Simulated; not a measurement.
Run report: Si$_{3}$C$_{3}$O, geometry relaxation (part 2 of 2)

The same run, continued: Si$_{3}$C$_{3}$O (slab, 7 atoms in the cell); DFT PBE, scalar-relativistic, plane waves, PAW, PAW set soft_1, spin-polarised; cutoff 420 eV, 9×9×1 k-mesh, Gaussian smearing of 0.05 eV, collinear spins. The structure derives from an entry of the Crystallography Open Database. The input holds or restrains some coordinates.

Geometry of the input (Å; fractional positions):
```
3.0967  0.0000  0.0000
-1.5484  2.6819  0.0000
0.0000  0.0000  21.1136
C  0.0000  0.0000  0.1895
Si 0.3333  0.6667  0.2194
C  0.3333  0.6667  0.3092
Si 0.6667  0.3333  0.3369
C  0.6667  0.3333  0.4308
Si 0.0000  0.0000  0.4553
O  0.0000  0.0000  0.5396
```

Log, continued:
```
SCF iter   1: F=—  HF=-3224.383550 eV  |F-HF|=—  |Δ(HF+E_count)|=         —  Δρ=1.10e-2 (↑3.84e-3 ↓1.10e-2)  dr2=7.08e-1  dr2_m=5.28e-2  M=1.950 μB ∫|m|=2.023 μB  β_m=1.20  ethr=2.32e-3  p=-0.154 e·Å  D=-1.58e-1 V/Å  ΔV_dip=3.35 eV  dr2_dipole=2.85e-1  V_vac-E_F(+/−)=9.66/6.32 eV  ⟨swp⟩=1.1  Hψ=2421  notcnv=0  defer=39
efield: sawtooth ramp at fractional position 0.8445 (handed on by an earlier solve), width 0.0400; the density the first Hamiltonian is built on has a dipole p = -0.154 e·Å; the dipole correction subtracts the counter field D = -1.58e-1 V/Å, which shifts the + side's vacuum level by +3.35 eV against the − side's; the planar-averaged density in the ramp window peaks in size at 6.1e-7 e/Å³
preconditioner: auto → LDOS  [metal: Δε(μ)=0.024 eV  Ē_g=11.833 eV  σ=0.050 eV  W_gap=0.27  n_scr=12 (ndim 8)  ℏωp=15.4 eV  f_vac=0.519  D(μ)=2.63/eV (n_scr^D=10)]
spin=Collinear: LDOS preconditioning applied to the charge; magnetization (m = ρ↑ − ρ↓) channel mixes plain (no charge-response kernel on spin).
SCF iter   2: F=—  HF=-3224.392971 eV  |F-HF|=—  |Δ(HF+E_count)|=   9.42e-3  Δρ=4.71e-3 (↑4.71e-3 ↓4.21e-3)  dr2=4.21e-1  dr2_m=7.16e-4  M=1.993 μB ∫|m|=2.054 μB  β_m=0.32  ethr=2.32e-3  p=-0.156 e·Å  D=-1.61e-1 V/Å  ΔV_dip=3.41 eV  dr2_dipole=1.65e-1  V_vac-E_F(+/−)=9.69/6.29 eV  ⟨swp⟩=1.7  Hψ=517  notcnv=0  defer=39
density mixer auto → msr1: a metal under ldos (density of states about μ 1.00 of a free-electron gas's, 12 screened modes)
SCF iter   3: F=—  HF=-3224.357947 eV  |F-HF|=—  |Δ(HF+E_count)|=   3.50e-2  Δρ=6.36e-3 (↑6.36e-3 ↓2.23e-3)  dr2=2.58e-1  dr2_m=1.95e-2  M=2.000 μB ∫|m|=2.063 μB  β_m=0.66  ethr=1.40e-3  p=-0.161 e·Å  D=-1.66e-1 V/Å  ΔV_dip=3.51 eV  dr2_dipole=9.76e-2  V_vac-E_F(+/−)=9.68/6.18 eV  ⟨swp⟩=1.5  Hψ=613  notcnv=0  defer=47
SCF iter   4: F=—  HF=-3224.406296 eV  |F-HF|=—  |Δ(HF+E_count)|=   4.83e-2  Δρ=7.60e-3 (↑1.47e-3 ↓7.60e-3)  dr2=7.36e-1  dr2_m=2.49e-2  M=2.000 μB ∫|m|=2.076 μB  β_m=0.61  ethr=8.61e-4  p=-0.167 e·Å  D=-1.72e-1 V/Å  ΔV_dip=3.63 eV  dr2_dipole=3.41e-1  V_vac-E_F(+/−)=9.38/5.75 eV  ⟨swp⟩=2.8  Hψ=924  notcnv=0  defer=58  recentre
SCF iter   5: F=—  HF=-3224.364876 eV  |F-HF|=—  |Δ(HF+E_count)|=   4.14e-2  Δρ=2.34e-3 (↑2.34e-3 ↓2.14e-3)  dr2=2.22e-2  dr2_m=7.03e-3  M=2.000 μB ∫|m|=2.067 μB  β_m=0.80  ethr=8.61e-4  p=-0.159 e·Å  D=-1.64e-1 V/Å  ΔV_dip=3.47 eV  dr2_dipole=4.60e-3  V_vac-E_F(+/−)=9.52/6.05 eV  ⟨swp⟩=2.0  Hψ=696  notcnv=0  defer=61
SCF iter   6: F=—  HF=-3224.367913 eV  |F-HF|=—  |Δ(HF+E_count)|=   3.04e-3  Δρ=1.04e-3 (↑1.04e-3 ↓7.77e-4)  dr2=1.66e-2  dr2_m=6.30e-4  M=2.000 μB ∫|m|=2.065 μB  β_m=0.60  ethr=7.39e-5  p=-0.154 e·Å  D=-1.59e-1 V/Å  ΔV_dip=3.36 eV  dr2_dipole=5.96e-3  V_vac-E_F(+/−)=9.36/6.00 eV  ⟨swp⟩=2.4  Hψ=986  notcnv=0  defer=62
SCF iter   7: F=—  HF=-3224.367974 eV  |F-HF|=—  |Δ(HF+E_count)|=   6.12e-5  Δρ=6.27e-4 (↑5.12e-4 ↓6.27e-4)  dr2=8.51e-3  dr2_m=1.91e-4  M=2.000 μB ∫|m|=2.065 μB  β_m=0.80  ethr=5.53e-5  p=-0.155 e·Å  D=-1.60e-1 V/Å  ΔV_dip=3.37 eV  dr2_dipole=3.84e-3  V_vac-E_F(+/−)=9.38/6.00 eV  ⟨swp⟩=1.3  Hψ=502  notcnv=0  defer=62
SCF iter   8: F=—  HF=-3224.367824 eV  |F-HF|=—  |Δ(HF+E_count)|=   1.50e-4  Δρ=1.55e-4 (↑1.55e-4 ↓1.09e-4)  dr2=2.15e-4  dr2_m=1.71e-5  M=2.000 μB ∫|m|=2.066 μB  β_m=0.77  ethr=2.84e-5  p=-0.158 e·Å  D=-1.63e-1 V/Å  ΔV_dip=3.43 eV  dr2_dipole=2.72e-5  V_vac-E_F(+/−)=9.44/6.01 eV  ⟨swp⟩=1.4  Hψ=504  notcnv=0  defer=62
SCF iter   9: F=-3224.367789 eV  HF=-3224.367864 eV  |F-HF|=7.51e-5  |Δ(HF+E_count)|=   4.01e-5  Δρ=6.63e-5 (↑3.58e-5 ↓6.63e-5)  dr2=5.91e-5  dr2_m=2.23e-6  M=2.000 μB ∫|m|=2.067 μB  ethr=3.33e-7  p=-0.158 e·Å  D=-1.63e-1 V/Å  ΔV_dip=3.45 eV  dr2_dipole=2.32e-5  V_vac-E_F(+/−)=9.46/6.01 eV  ⟨swp⟩=13.9  Hψ=3859  notcnv=0
SCF 3 converged in 9 iterations: F = -3224.367789 eV  dr2 = 5.91e-5
relax step   3: F+E_penalty+E_count = -3224.36778923 eV  Δ(F+E_penalty+E_count) = -5.003e-2 eV  max|allowed force component| = 4.473e-1 eV/Å  Δτ_max = 0.0886 Å  (9 SCF iters, dr2 threshold 1.00e-4 eV, accepted)
SCF iter   1: F=—  HF=-3224.372675 eV  |F-HF|=—  |Δ(HF+E_count)|=         —  Δρ=2.48e-3 (↑8.43e-4 ↓2.48e-3)  dr2=3.32e-2  dr2_m=2.63e-3  M=2.000 μB ∫|m|=2.071 μB  β_m=1.20  ethr=1.02e-3  p=-0.158 e·Å  D=-1.63e-1 V/Å  ΔV_dip=3.45 eV  dr2_dipole=1.28e-2  V_vac-E_F(+/−)=9.39/5.94 eV  ⟨swp⟩=2.0  Hψ=1041  notcnv=0  defer=37
efield: sawtooth ramp at fractional position 0.8445 (handed on by an earlier solve), width 0.0400; the density the first Hamiltonian is built on has a dipole p = -0.158 e·Å; the dipole correction subtracts the counter field D = -1.63e-1 V/Å, which shifts the + side's vacuum level by +3.45 eV against the − side's; the planar-averaged density in the ramp window peaks in size at 1.6e-6 e/Å³
preconditioner: auto → none  [insulator: Δε(μ)=0.101 eV  Ē_g=11.734 eV  σ=0.050 eV  W_gap=0.77  n_scr=12 (ndim 8)  ℏωp=15.4 eV  f_vac=0.518  D(μ)=0.91/eV (n_scr^D=6)  ε∞_Penn≈2.7]
SCF iter   2: F=—  HF=-3224.505209 eV  |F-HF|=—  |Δ(HF+E_count)|=   1.33e-1  Δρ=1.84e-2 (↑4.16e-3 ↓1.84e-2)  dr2=6.72e0  dr2_m=1.20e-1  M=1.676 μB ∫|m|=1.764 μB  β_m=0.09  ethr=1.11e-4  p=-0.111 e·Å  D=-1.15e-1 V/Å  ΔV_dip=2.42 eV  dr2_dipole=3.57e0  V_vac-E_F(+/−)=9.13/6.71 eV  ⟨swp⟩=3.5  Hψ=1207  notcnv=0  defer=62  recentre
preconditioner: auto → LDOS  [metal: Δε(μ)=0.035 eV  Ē_g=11.867 eV  σ=0.050 eV  W_gap=0.34  n_scr=12 (ndim 8)  ℏωp=15.4 eV  f_vac=0.518  D(μ)=4.37/eV (n_scr^D=14)]
spin=Collinear: LDOS preconditioning applied to the charge; magnetization (m = ρ↑ − ρ↓) channel mixes plain (no charge-response kernel on spin).
density mixer auto → msr1: a metal under ldos (density of states about μ 1.12 of a free-electron gas's, 12 screened modes)
SCF iter   3: F=—  HF=-3224.371847 eV  |F-HF|=—  |Δ(HF+E_count)|=   1.33e-1  Δρ=2.02e-3 (↑6.92e-4 ↓2.02e-3)  dr2=1.72e-2  dr2_m=1.93e-3  M=2.000 μB ∫|m|=2.070 μB  β_m=0.16  ethr=1.11e-4  p=-0.157 e·Å  D=-1.62e-1 V/Å  ΔV_dip=3.42 eV  dr2_dipole=6.21e-3  V_vac-E_F(+/−)=9.39/5.97 eV  ⟨swp⟩=4.2  Hψ=1122  notcnv=0  defer=62
SCF iter   4: F=—  HF=-3224.371693 eV  |F-HF|=—  |Δ(HF+E_count)|=   1.54e-4  Δρ=1.06e-3 (↑5.93e-4 ↓1.06e-3)  dr2=2.37e-3  dr2_m=6.21e-4  M=2.000 μB ∫|m|=2.068 μB  β_m=0.23  ethr=5.73e-5  p=-0.154 e·Å  D=-1.58e-1 V/Å  ΔV_dip=3.35 eV  dr2_dipole=5.45e-4  V_vac-E_F(+/−)=9.35/6.01 eV  ⟨swp⟩=1.0  Hψ=745  notcnv=0  defer=44
SCF iter   5: F=—  HF=-3224.372629 eV  |F-HF|=—  |Δ(HF+E_count)|=   9.36e-4  Δρ=1.20e-3 (↑4.06e-4 ↓1.20e-3)  dr2=3.54e-2  dr2_m=7.57e-4  M=2.000 μB ∫|m|=2.067 μB  β_m=0.17  ethr=7.91e-6  p=-0.152 e·Å  D=-1.57e-1 V/Å  ΔV_dip=3.31 eV  dr2_dipole=1.98e-2  V_vac-E_F(+/−)=9.33/6.03 eV  ⟨swp⟩=2.2  Hψ=757  notcnv=0  defer=44  recentre
SCF iter   6: F=—  HF=-3224.371681 eV  |F-HF|=—  |Δ(HF+E_count)|=   9.48e-4  Δρ=7.03e-4 (↑3.84e-4 ↓7.03e-4)  dr2=8.82e-4  dr2_m=2.87e-4  M=2.000 μB ∫|m|=2.069 μB  β_m=0.31  ethr=7.91e-6  p=-0.155 e·Å  D=-1.60e-1 V/Å  ΔV_dip=3.38 eV  dr2_dipole=1.42e-4  V_vac-E_F(+/−)=9.38/6.00 eV  ⟨swp⟩=1.0  Hψ=488  notcnv=0  defer=44
SCF iter   7: F=—  HF=-3224.371768 eV  |F-HF|=—  |Δ(HF+E_count)|=   8.63e-5  Δρ=2.99e-4 (↑1.74e-4 ↓2.99e-4)  dr2=2.21e-3  dr2_m=5.46e-5  M=2.000 μB ∫|m|=2.068 μB  β_m=0.47  ethr=2.94e-6  p=-0.156 e·Å  D=-1.61e-1 V/Å  ΔV_dip=3.40 eV  dr2_dipole=1.25e-3  V_vac-E_F(+/−)=9.40/6.01 eV  ⟨swp⟩=2.0  Hψ=832  notcnv=0  defer=44  recentre
SCF iter   8: F=—  HF=-3224.371778 eV  |F-HF|=—  |Δ(HF+E_count)|=   1.01e-5  Δρ=1.89e-4 (↑1.22e-4 ↓1.89e-4)  dr2=9.16e-4  dr2_m=2.70e-5  M=2.000 μB ∫|m|=2.068 μB  β_m=0.55  ethr=2.94e-6  p=-0.156 e·Å  D=-1.61e-1 V/Å  ΔV_dip=3.40 eV  dr2_dipole=5.14e-4  V_vac-E_F(+/−)=9.40/6.00 eV  ⟨swp⟩=1.0  Hψ=489  notcnv=0  defer=44
SCF iter   9: F=—  HF=-3224.371806 eV  |F-HF|=—  |Δ(HF+E_count)|=   2.80e-5  Δρ=3.11e-4 (↑4.71e-5 ↓3.11e-4)  dr2=1.74e-3  dr2_m=4.63e-5  M=2.000 μB ∫|m|=2.068 μB  β_m=0.46  ethr=2.94e-6  p=-0.156 e·Å  D=-1.61e-1 V/Å  ΔV_dip=3.40 eV  dr2_dipole=9.35e-4  V_vac-E_F(+/−)=9.41/6.00 eV  ⟨swp⟩=1.0  Hψ=489  notcnv=0  defer=45
SCF iter  10: F=-3224.371754 eV  HF=-3224.371756 eV  |F-HF|=1.95e-6  |Δ(HF+E_count)|=   4.96e-5  Δρ=1.55e-5 (↑1.14e-5 ↓1.55e-5)  dr2=2.47e-6  dr2_m=1.26e-7  M=2.000 μB ∫|m|=2.068 μB  ethr=6.58e-8  p=-0.157 e·Å  D=-1.62e-1 V/Å  ΔV_dip=3.43 eV  dr2_dipole=9.43e-7  V_vac-E_F(+/−)=9.42/6.00 eV  ⟨swp⟩=12.1  Hψ=3190  notcnv=0
SCF 4 converged in 10 iterations: F = -3224.371754 eV  dr2 = 2.47e-6
relax step   4: F+E_penalty+E_count = -3224.37175423 eV  Δ(F+E_penalty+E_count) = -3.965e-3 eV  max|allowed force component| = 1.744e-2 eV/Å  Δτ_max = 0.0184 Å  (10 SCF iters, dr2 threshold 1.98e-5 eV, accepted)
iter 1 solved again at ethr=8.27e-9 eV; its pass at ethr=3.10e-3 eV (dr2=2.48e-6 eV) is discarded
SCF iter   1: F=—  HF=-3224.371756 eV  |F-HF|=—  |Δ(HF+E_count)|=         —  Δρ=1.55e-5 (↑1.15e-5 ↓1.55e-5)  dr2=2.49e-6  dr2_m=1.26e-7  M=2.000 μB ∫|m|=2.068 μB  β_m=1.20  ethr=8.27e-9  p=-0.157 e·Å  D=-1.62e-1 V/Å  ΔV_dip=3.43 eV  dr2_dipole=9.48e-7  V_vac-E_F(+/−)=9.42/6.00 eV  ⟨swp⟩=1.0  Hψ=1680  notcnv=0
efield: sawtooth ramp at fractional position 0.8445 (handed on by an earlier solve), width 0.0400; the density the first Hamiltonian is built on has a dipole p = -0.157 e·Å; the dipole correction subtracts the counter field D = -1.62e-1 V/Å, which shifts the + side's vacuum level by +3.43 eV against the − side's; the planar-averaged density in the ramp window peaks in size at 1.2e-6 e/Å³
preconditioner: auto → LDOS  [metal: Δε(μ)=0.038 eV  Ē_g=11.750 eV  σ=0.050 eV  W_gap=0.40  n_scr=12 (ndim 8)  ℏωp=15.4 eV  f_vac=0.518  D(μ)=1.69/eV (n_scr^D=8)]
spin=Collinear: LDOS preconditioning applied to the charge; magnetization (m = ρ↑ − ρ↓) channel mixes plain (no charge-response kernel on spin).
SCF iter   2: F=—  HF=-3224.371757 eV  |F-HF|=—  |Δ(HF+E_count)|=   4.81e-7  Δρ=1.03e-5 (↑8.90e-6 ↓1.03e-5)  dr2=2.65e-6  dr2_m=9.68e-9  M=2.000 μB ∫|m|=2.068 μB  β_m=0.38  ethr=8.27e-9  p=-0.157 e·Å  D=-1.62e-1 V/Å  ΔV_dip=3.43 eV  dr2_dipole=1.17e-6  V_vac-E_F(+/−)=9.42/6.00 eV  ⟨swp⟩=1.0  Hψ=491  notcnv=0
density mixer auto → msr1: a metal under ldos (density of states about μ 0.83 of a free-electron gas's, 12 screened modes)
SCF iter   3: F=—  HF=-3224.371757 eV  |F-HF|=—  |Δ(HF+E_count)|=   1.56e-7  Δρ=7.89e-6 (↑7.41e-6 ↓7.89e-6)  dr2=1.58e-6  dr2_m=9.34e-9  M=2.000 μB ∫|m|=2.068 μB  β_m=0.69  ethr=8.27e-9  p=-0.157 e·Å  D=-1.62e-1 V/Å  ΔV_dip=3.43 eV  dr2_dipole=7.10e-7  V_vac-E_F(+/−)=9.42/6.00 eV  ⟨swp⟩=1.0  Hψ=491  notcnv=0
iter 4 did not close the SCF: its close was put off for a magnetic moment that had not settled (scf_convergence_deferred on its scf_iter line)
SCF iter   4: F=-3224.371757 eV  HF=-3224.371757 eV  |F-HF|=1.08e-8  |Δ(HF+E_count)|=   4.82e-7  Δρ=3.46e-6 (↑2.57e-6 ↓3.46e-6)  dr2=4.81e-8  dr2_m=1.29e-8  M=2.000 μB ∫|m|=2.068 μB  β_m=0.73  ethr=3.33e-10  p=-0.157 e·Å  D=-1.62e-1 V/Å  ΔV_dip=3.43 eV  dr2_dipole=2.22e-8  V_vac-E_F(+/−)=9.42/6.00 eV  ⟨swp⟩=7.9  Hψ=2655  notcnv=0
SCF iter   5: F=-3224.371757 eV  HF=-3224.371757 eV  |F-HF|=5.12e-8  |Δ(HF+E_count)|=   6.85e-8  Δρ=2.15e-6 (↑8.69e-7 ↓2.15e-6)  dr2=4.26e-8  dr2_m=3.21e-9  M=2.000 μB ∫|m|=2.068 μB  ethr=1.60e-10  p=-0.157 e·Å  D=-1.62e-1 V/Å  ΔV_dip=3.43 eV  dr2_dipole=2.14e-8  V_vac-E_F(+/−)=9.42/6.00 eV  ⟨swp⟩=4.5  Hψ=2158  notcnv=0
SCF 5 converged in 5 iterations: F = -3224.371757 eV  dr2 = 4.26e-8
relax step   5: F+E_penalty+E_count = -3224.37175731 eV  Δ(F+E_penalty+E_count) = -3.085e-6 eV  max|allowed force component| = 1.914e-2 eV/Å  Δτ_max = 0.0000 Å  (5 SCF iters, accepted)
```

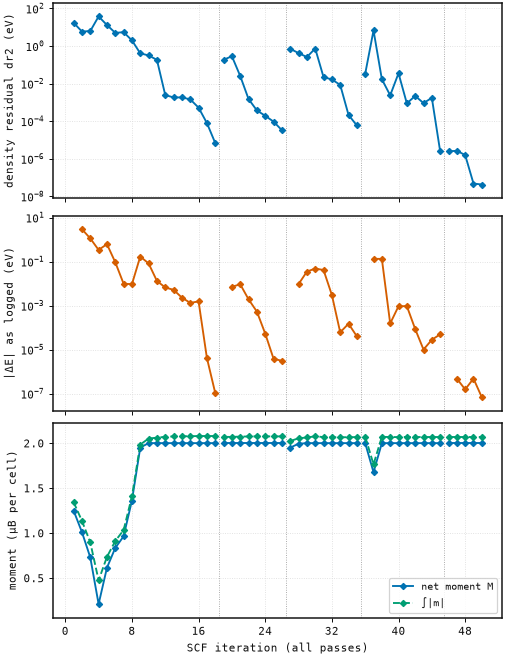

**Figure 1.** Convergence of the self-consistent field: density residual dr2, size of the energy change and magnetic moment against the SCF iteration. The dotted lines part the SCF passes of the relaxation: geometry steps, rejected trials and re-solves on a re-selected basis. The 5 passes take 5 to 18 iterations each, 50 in all. The net moment goes from 1.2 to 2.0 μB per cell, with excursions between 0.2 and 2.0 on the way.

```
SCF converged after 5 iterations
Magnetization: 2.0000 μB (16.0000 up, 14.0000 down)
Absolute magnetization: 2.0705 μB (∫|ρ↑−ρ↓|, with the PAW one-centre terms)
Spin contamination: 0.0114 ħ² per cell (⟨S²⟩ above its minimum at these occupations)
Per-site moments (μB) at R_I (Å): [(0.45091191216118104, 0.782247509445692), (0.008034673612251296, 0.782247509445692), (0.08694527893597961, 0.7758742760428504), (0.004104134927493603, 0.7758742760428504), (0.07771010434780089, 0.7679089695224884), (-0.0018973420281672643, 0.6871134528233255), (0.6893355514452035, 0.6871134528233255)]
Free energy (F): -3224.371757 eV
Harris-Foulkes:  -3224.371757 eV  (|F-HF|=5.12e-8)
Internal energy: -3224.369631 eV  (E = F + TS)
E sigma→0 (E₀):  -3224.370694 eV
Entropy (-TS):   -0.002126 eV (-0.304 meV/atom)
Fermi energy:    -1.072613 eV
Dipole field:    D = -0.162471 V/Å  (p = -0.157440 e·Å, saw-weighted, corrected)
Work function:   Φ+ = 9.4260 eV   Φ− = 5.9956 eV
Levels:          The Fermi level and band energies are counted from a zero that moves with the ramp; work functions are not
--- Per-component energies (eV) ---
  E_band       = -214.661766
  E_kinetic    = 557.934173
  E_local      = -11932.973611  (includes V_loc(G=0)·N_el)
  E_nonlocal   = 189.218923
  E_hartree    = 5725.993886
  E_xc         = -384.298698
  E_vxc        = -411.444700  (∫ρ·V_xc dr)
  E_paw        = -1996.044306  (= ΣΔE_a)
  E_vpaw       = -69.524313  (= ΣTr[D̂ρ^β])
  E_aug_tail   = 0.000876  (compensation charges beyond the density's cutoff)
  E_efield     = 0.012790  (sawtooth field / dipole correction)
  E_vefield    = 0.139187  (∫n·V_field dr)
  E_ewald      = 4615.786335
  E_smearing   = -0.002126  (= −TS)
  E_closure    = -0.000000  (closes the sum)
  Σ components = -3224.371757   (vs F -3224.371757, Δ=0.00e0)
--- Forces (eV/Å), atoms counted from 1 ---
  atom   1  C      0.00000000    -0.00000000     2.26729422
  atom   2  Si    -0.00000000     0.00000000    -2.75386266
  atom   3  C      0.00000000    -0.00000000    -0.20486263
  atom   4  Si    -0.00000000     0.00000000     1.30213452
  atom   5  C      0.00000000    -0.00000000    -2.50995282
  atom   6  Si     0.00000000     0.00000000     1.91838401
  atom   7  O      0.00000000    -0.00000000    -0.01914242
  max |Σ_I F_I| component: 7.77e-6 eV/Å
--- Band table (eV; the first three rows and the last of 24) ---
  k-point 0 ↑: bands = ["-19.2289", "-16.4711", "-14.8330", "-13.5672", "-8.2823", "-5.4493", "-3.3416", "-2.7941", "-2.7941", "-2.5689", "-2.5689", "-1.8104", "-1.7298", "-1.7298", "-1.3269", "-1.3269", "3.8779", "4.4275", "4.7769", "5.2473", "5.7434", "5.7434", "6.1961"]
  k-point 1 ↑: bands = ["-19.1715", "-16.2657", "-14.6439", "-13.3890", "-8.1270", "-5.3816", "-3.8059", "-3.5106", "-3.0769", "-2.8979", "-2.7517", "-2.3989", "-2.1838", "-1.8363", "-1.5770", "-1.5054", "4.0537", "4.6424", "5.0013", "5.4599", "5.6784", "6.0308", "6.2201"]
  k-point 2 ↑: bands = ["-19.0240", "-15.6596", "-14.0906", "-12.8759", "-7.7569", "-5.9532", "-5.2172", "-4.7590", "-3.9304", "-3.6954", "-3.2862", "-3.1437", "-2.5986", "-2.1280", "-1.8658", "-1.6429", "2.8113", "4.1884", "5.0988", "5.5734", "5.6638", "6.5746", "7.0494"]
  k-point 11 ↓: bands = ["-17.3230", "-12.4265", "-11.8735", "-10.3707", "-8.7680", "-8.3505", "-7.7596", "-6.5882", "-6.5232", "-5.6880", "-4.0436", "-3.8633", "-3.2138", "-1.8225", "-1.2790", "-0.0489", "3.2835", "3.4699", "5.3358", "6.9889", "7.6056", "8.3462", "8.7559"]
--- Relaxed structure (5 steps of the walk, 5 accepted, 0 SCFs on fresh bases) ---
  F+E_penalty+E_count = -3224.37175731 eV   max|allowed force component| = 1.914e-2 eV/Å
  atoms:
    - { symbol: C, position: [0.0, 0.0, 0.1894517302] }
    - { symbol: Si, position: [0.33333333333333337, 0.6666666666666666, 0.21939074919999998] }
    - { symbol: C, position: [0.33333333333333337, 0.6666666666666666, 0.3092078063] }
    - { symbol: Si, position: [0.6666666666666665, 0.3333333333333333, 0.33687420349999997] }
    - { symbol: C, position: [0.6666666666666665, 0.3333333333333333, 0.4307637748] }
    - { symbol: Si, position: [0.0, 0.0, 0.4553262756] }
    - { symbol: O, position: [0.0, 0.0, 0.5342201134826494] }
--- Löwdin populations: 7 sites ---
  site symbol       q [e]    m [muB]
     0      C      4.6362     0.8768
     1     Si      3.0425    -0.0413
     2      C      4.9088     0.1387
     3     Si      3.0195    -0.0020
     4      C      4.9203     0.1261
     5     Si      2.7775    -0.0449
     6      O      6.3569     0.9238
  spilling = 0.011278 (of n_electrons = 30.000000)
```

A run of the calculation behind this (7 atoms in its input) took 18 min of wall time on one thread of Arm Neoverse V2. Launch command: `dft run input.yaml --threads 1 --pin off --max-ram 3072MiB --backend cpu --events-out ev --progress --plain --runs-dir out`. The host was shared, so the time is rough. The program was a development build.
